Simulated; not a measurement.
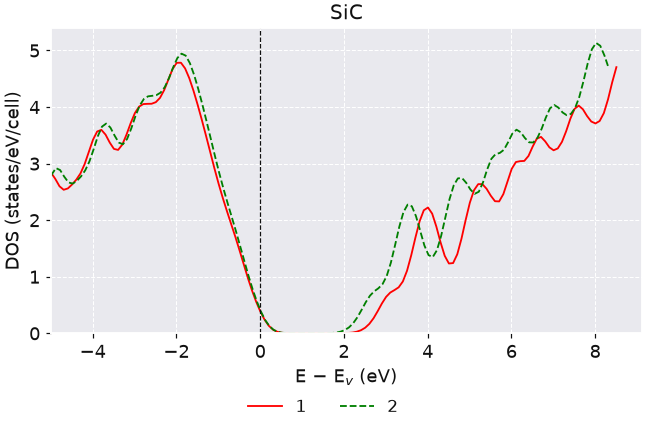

Total densities of states of SiC, space group P6_3mc, 8 atoms in the cell (a = 3.076 Å, c = 10.071 Å (hexagonal axes)), by two methods on the same cell. The DOS curves are built from the levels of the k mesh with Gaussians 0.55 eV wide, which also blur the band edges; ripples of that width can come from the mesh. Each is counted from its own valence-band top.

Which curve is which? The methods: r2SCAN, PBE.

Answer. 1 is r2SCAN; 2 is PBE. r2SCAN gives a gap of 2.60 eV and PBE gives a gap of 2.23 eV.

Settings. r2SCAN: built-in PAW, no spin polarisation, no spin-orbit coupling, 10×10×3 k mesh, 500 eV cutoff, Fermi-Dirac smearing of 0.05 eV. PBE: built-in PAW, no spin polarisation, no spin-orbit coupling, 10×10×3 k mesh, 420 eV cutoff, Fermi-Dirac smearing of 0.05 eV.

Gaps are the smallest over all k points computed. The cell is at 4 GPa in PBE and 0 GPa in r2SCAN. LDA, GGA and most meta-GGA functionals understate gaps. The cell is a database's computed one. r2SCAN: the PAW data sets were made with another functional.

Wall times with 8 atoms in the input: PBE band structure, 5.1 s; r2SCAN band structure, 13 s. They ran on 4 threads of Intel Xeon at 2.7 GHz. This isn't a like-for-like benchmark. The hosts were shared with other jobs. The program was a development build.
